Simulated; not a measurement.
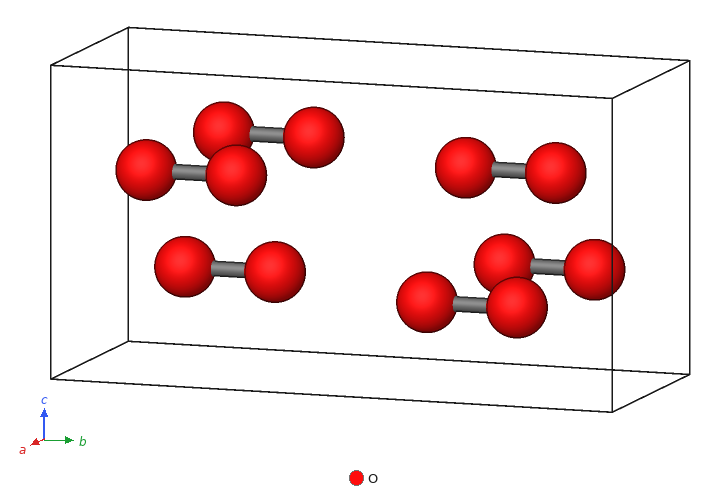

Ball-and-stick representation of a periodic structure, projected slightly off an axis. The parallelepiped is the drawn cell (a repeat of the simulation cell).

O, a = 2.988 Å, b = 7.517 Å, c = 4.026 Å, α = 90.00°, β = 90.00°, γ = 89.91°. Within 0.01 Å the space group is Cmme (No. 67), base-centred orthorhombic. It derives from a structure listed in the Materials Project. Earlier steps of the study may have refined or changed the cell and positions. It was the input of a calculation with the program.

This one geometry was computed with an electronic-structure code (DFT, plane waves, PAW) at six levels of theory: PBE, LDA, dielectric-dependent PBE0 (fraction 1/eps_inf of PBE), LC-wPBE, PBE0 and HSE06.

Q: Which level gives the highest pressure at this volume, and what does that say about its equilibrium volume?

A: Highest: PBE (6.0 GPa), which points to the largest equilibrium volume. Lowest, with the smallest volume: LC-wPBE (-6.5 GPa). Levels within 0.5 GPa of each other can't be told apart.

Q: How does the band gap change with the level of theory?

A: LDA: a gap of 0.87 eV, indirect; PBE: a gap of 0.91 eV, indirect; HSE06: a gap of 1.70 eV, indirect; dielectric-dependent PBE0 (fraction 1/eps_inf of PBE): a gap of 1.92 eV, indirect; PBE0: a gap of 2.41 eV, indirect; LC-wPBE: a gap of 6.60 eV, indirect.

Q: Collect the results in a table.

A:
| level | cutoff (eV) | k-mesh of the run's cell | gap (eV) | pressure (GPa) |
| --- | --- | --- | --- | --- |
| PBE | 420 | 8×6×10 | 0.91 | 6.0 |
| LDA | 420 | 8×6×10 | 0.87 | -3.7 |
| dielectric-dependent PBE0 (fraction 1/eps_inf of PBE) | 420 | 6×4×6 | 1.92 | -0.4 |
| LC-wPBE | 420 | 6×4×6 | 6.60 | -6.5 |
| PBE0 | 420 | 6×4×6 | 2.41 | -3.3 |
| HSE06 | 420 | 6×4×6 | 1.70 | -3.2 |

Gaps are taken on the k-mesh, the band path or extra points of each run.

Run times: 6 timed runs behind this (inputs of 4 atoms) needed 3.8 to 91 s of wall time each (median 41 s), on 2 threads of Arm Neoverse V2. For example: LDA single point, 3.8 s; PBE band structure, 4.3 s; LC-wPBE single point, 31 s; HSE06 single point, 51 s; PBE0 single point, 51 s. Launch command: `dft run input.yaml --threads 2 --pin off --max-ram 2211MiB --backend cpu --events-out ev --progress --plain --runs-dir out`. The times give a sense of scale, and aren't a controlled comparison. The hosts were shared, and the program was a development build.
